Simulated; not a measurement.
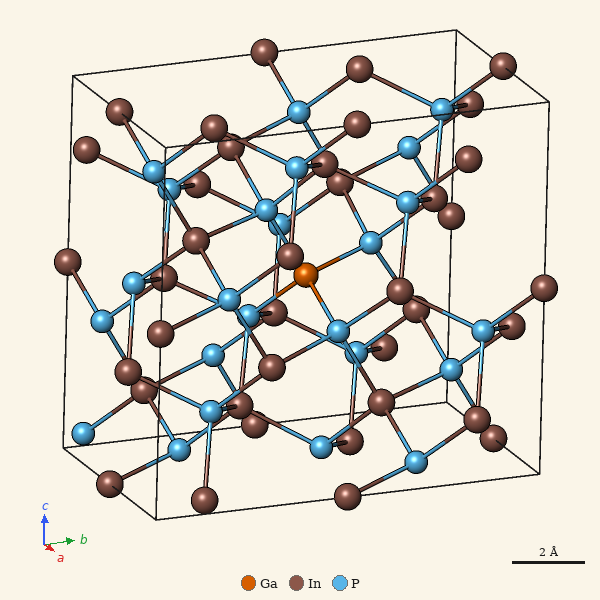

Ball-and-stick drawing of the structure, looking slightly off an axis. The edges of the supercell are marked. The host is InP, in a cell of 48 sites, and the cell is neutral.

Q: What kind of defect was put in?

A: Gallium on an indium site (a substitutional impurity). It is bonded to four P in a tetrahedral arrangement at about 2.4 Å.

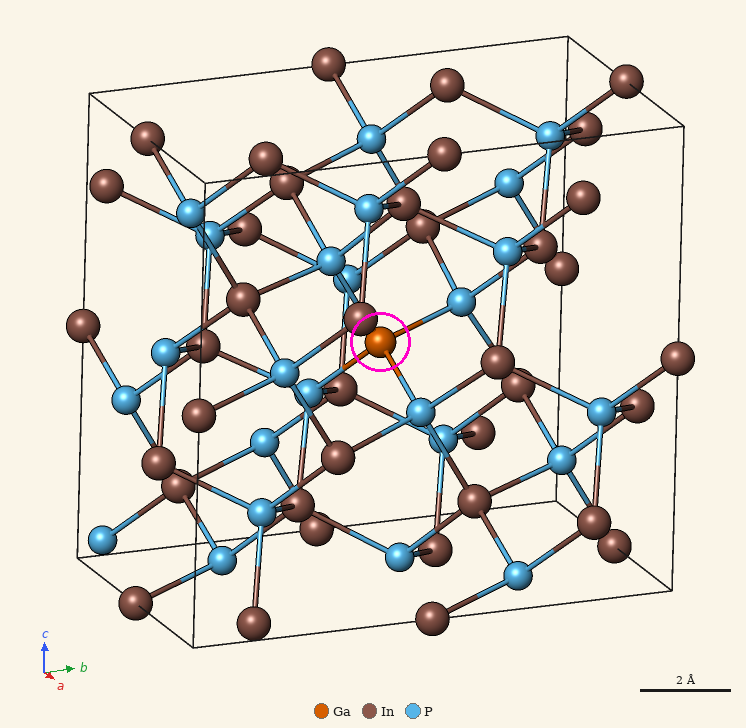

The same cell with a ring at the defect's site.

The atoms were relaxed in the host's cell with the program, DFT PBE, scalar-relativistic, plane waves, PAW.

Cost: a run of the PBE relaxation behind this (48 atoms in its input) took 3.1 min of wall time on 4 threads of Arm Neoverse V1, with a peak memory of 3.2 GiB. The machine was shared, and the program was a development build.
